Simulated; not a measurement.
## Mo₂C (space group P-3m1, No. 164): the states at the Fermi level

Input file:

```yaml
crystal:
  lattice:
    - [3.0560497, 0.0, 0.0]
    - [-1.52802485, 2.64661668, 0.0]
    - [0.0, 0.0, 4.63895685]
  atoms:
    - { symbol: Mo, position: [0.33333333, 0.66666667, 0.24976843] }
    - { symbol: Mo, position: [0.66666667, 0.33333333, 0.75023157] }
    - { symbol: C, position: [0.0, 0.0, 0.5] }
basis:
  ecutwfc: 420
kpoints:
  mp_grid: { grid: [18, 18, 8] }
hamiltonian:
  xc: pbesol
scf:
  occupations: { method: gaussian, width: 0.05 }
output:
  forces: true
  eigenvalues: true
  eigenstates:
    nscf_kmesh: { grid: [24, 24, 14] }
    top_band: c6
    de_dk: true
    localisation: true
  stress: true
checkpoint:
  write: ck
  compress: false
  write_wavefunctions: false
  write_every: 100000
```

Launched as:

```sh
dft run input.yaml --threads 1 --pin off --max-ram 3072MiB --backend cpu --events-out ev --progress --plain --runs-dir out
```

All numbers here come from DFT PBEsol, scalar-relativistic, plane waves, PAW; levels and slopes on a dense k mesh at the converged density. No spin polarisation. k mesh for the levels: 24×24×14. Unrelaxed database geometry (residual pressure −6 GPa). The cell comes from a database of computed structures, not from a measurement.

## 1. The sheets

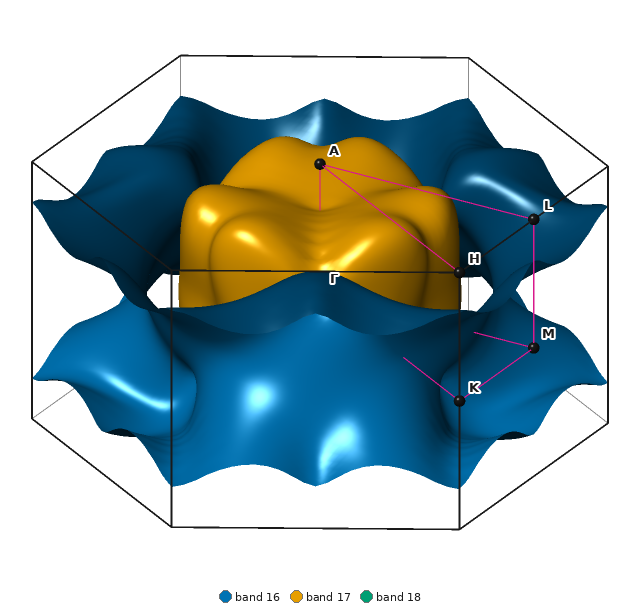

The figure shows the computed Fermi surface of this crystal. Each colour is one band. The brighter face of a sheet looks towards empty states.

> Summarise the topology of this Fermi surface.

Three bands cross the Fermi level; this is a three-dimensional metal.

Band 16: an open sheet between a filled part that runs through the repeated zones in all directions and an empty one that does so in two.
Band 17: one electron pocket centred at Γ (20 % of the zone).
Band 18: one electron pocket centred at Γ (8.4 % of the zone).

## 2. Cuts and bands

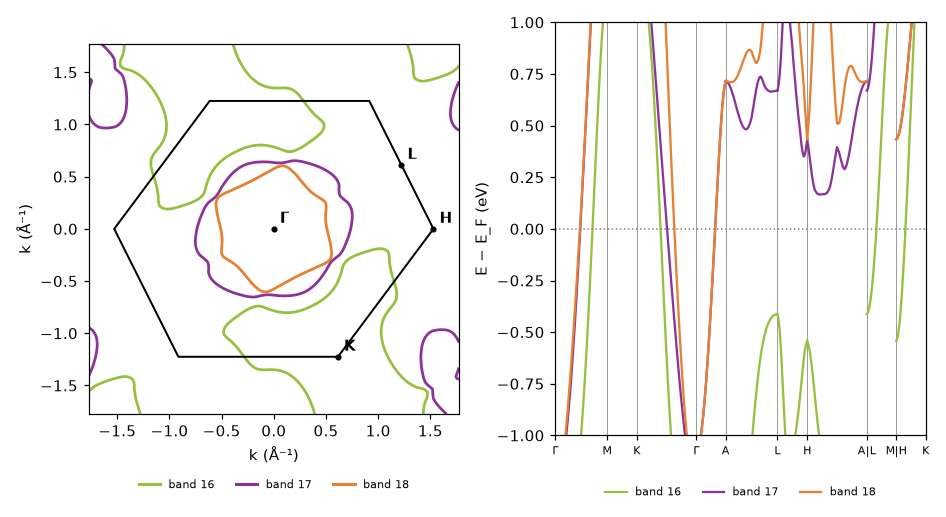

This crystal: cut through the Fermi surface in the plane through Γ, H and L, and the bands that cross the Fermi level.

> Give each band's level at the labelled points, in eV from the Fermi level.

```
   band      Γ      A      K      H      M      L
band 16  below  below  above  −0.54  above  −0.41
band 17  below  +0.71  above  +0.43  above  +0.67
band 18  below  +0.71  above  +0.43  above  above
```

Negative values are filled states; "above" and "below" lie outside the plotted window.

## 3. Weight on the atoms

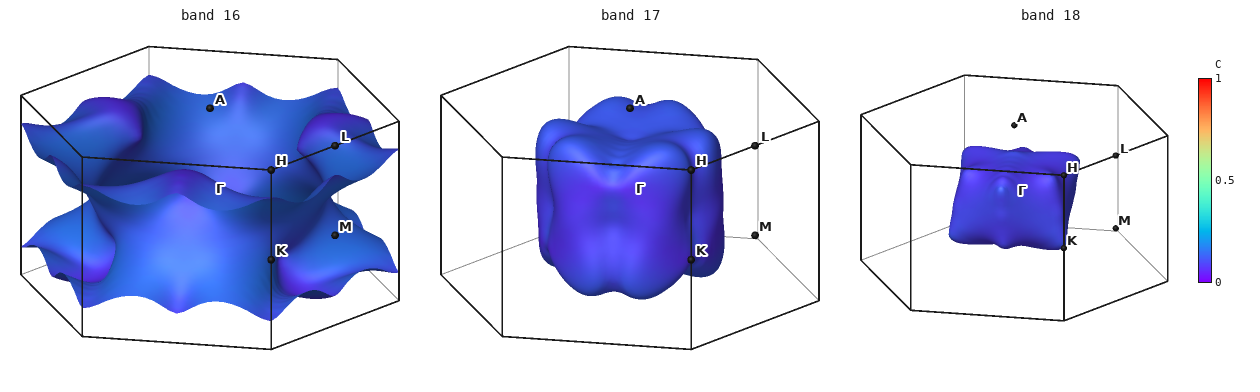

Fermi surface of this crystal, coloured by the weight of the states on C (Voronoi cells).

> How much C character do the sheets have, and what else?

Band 16: Mo (87 %) and C (13 %). Band 17: Mo (90 %) and C (10 %). Band 18: Mo (91 %) and C (9 %).

Spin-orbit coupling is left out; with Mo it can split, shift or remove sheets. Necks and pockets thinner than about two mesh steps aren't resolved, so separate pockets may in truth be joined.

Time for the whole run: 41 s on 1 thread of AMD EPYC 7R43 64-Core Processor (Zen 3) (shared host), peak memory 0.59 GiB.
